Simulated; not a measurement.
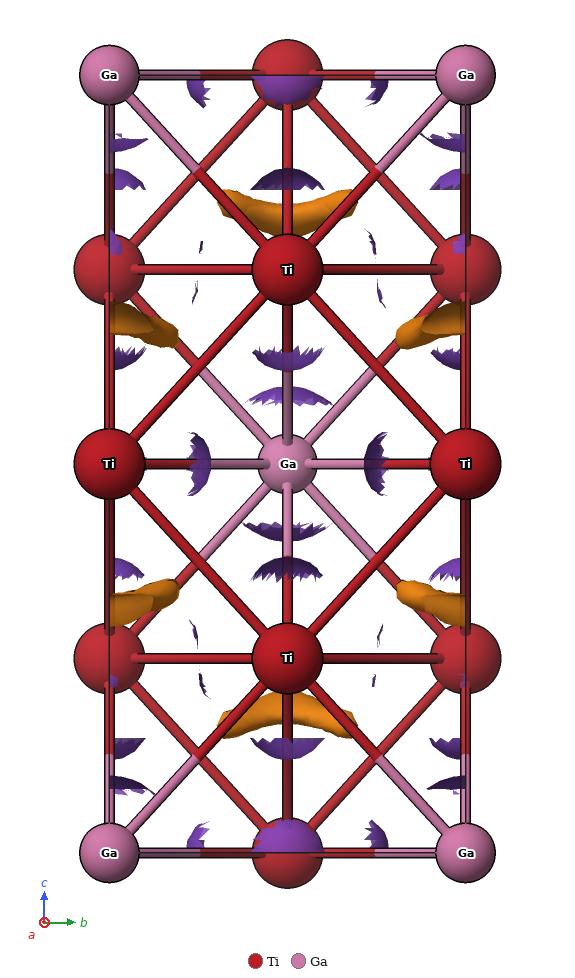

Ti₃Ga. Deformation density (self-consistent density less superposed neutral spherical atoms): orange surfaces at +0.04 and purple ones at −0.04 e/Å³, in the conventional cell seen along the a axis (the regions close to the nuclei are left out). Cores are masked to 1.0 Å (Ti) and 0.8 Å (Ga).

Space group I4/mmm; the calculation finds a residual pressure of about −4 GPa at this fixed cell. The cell comes from a database of computed structures, not from a measurement.

Method: DFT PBEsol, scalar-relativistic, plane waves, PAW.

In a PAW calculation such maps are meaningful between the atoms, not at the nuclei.

Input

```
crystal:
  lattice:
    - [-1.95198831, 1.95198831, 4.26364773]
    - [1.95198831, -1.95198831, 4.26364773]
    - [1.95198831, 1.95198831, -4.26364773]
  atoms:
    - { symbol: Ti, position: [0.75, 0.25, 0.5] }
    - { symbol: Ti, position: [0.25, 0.75, 0.5] }
    - { symbol: Ti, position: [0.5, 0.5, 0.0] }
    - { symbol: Ga, position: [0.0, 0.0, 0.0] }
basis:
  ecutwfc: 420
  fft_grid_basis: typed
kpoints:
  mp_grid: { grid: [12, 12, 12] }
hamiltonian:
  xc: pbesol
scf:
  occupations: { method: gaussian, width: 0.05 }
output:
  forces: true
  stress: true
  eigenvalues: true
  bader: true
  write_density: true
  volumetric_format: npy
  elf: true
```

Run with:

```sh
dft run input.yaml --threads 1 --pin off --max-ram 2560MiB --backend cpu --events-out ev --progress --plain --runs-dir out
```

The picture shows the conventional cell (a = 3.90 Å, b = 3.90 Å, c = 8.53 Å, α = 90.00°, β = 90.00°, γ = 90.00°).

What does the deformation density say about the bonding?

Ti–Ti (2.76 Å): Δρ is +0.019 e/Å³ at the midpoint. Ga–Ti (2.76 Å): Δρ is +0.015 e/Å³ at the midpoint. Over the whole cell, outside the masked cores, the largest gain, 0.04 e/Å³, lies 1.5 Å from a titanium nucleus, and the largest loss lies at the edge of the masked core of Ti. The rearranged charge, half the integral of |Δρ|, is about 0.18 e an atom. Bader charges: Ti +0.46 and Ga −1.37 e. Among metals such charges hang on how the charge between the atoms is shared out.

Does the calculation give a gap?

It is metallic at this level of theory.

Run time: 43 s on 1 thread of Intel(R) Xeon(R) Platinum 8559C (Emerald Rapids), with other jobs on the host, peak memory 0.67 GiB.
